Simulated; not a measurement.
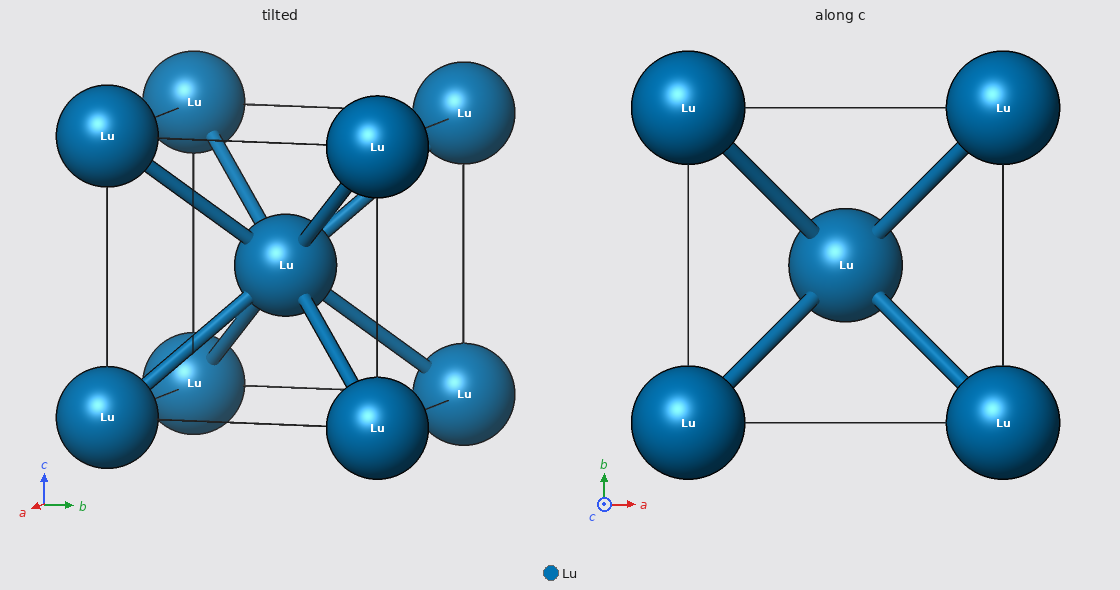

The figure gives a ball-and-stick picture of the atoms, viewed slightly off an axis and along the c axis. The edges of the conventional unit cell are marked.

Cell constants: a = 3.88 Å, b = 3.88 Å, c = 3.88 Å, α = 90.00°, β = 90.00°, γ = 90.00°.

> How many atoms count towards one cell?

2 (lutetium), counting shared atoms by their share.

> What space-group symmetry does the structure have?

Im-3m (No. 229), with Lu on 2a.

> How many neighbours does Lu have, and of what kind?

Eight Lu in a cubic arrangement at about 3.4 Å.

> How far does the bonding extend?

The bonds build a three-dimensional framework.

The cell started as a structure listed in the Materials Project. The cell was then strained or its atoms displaced on purpose. The program was used for an electronic-structure calculation on it.

The run behind this took 10 s (wall time) on one thread (processor not recorded). The program was a development build.
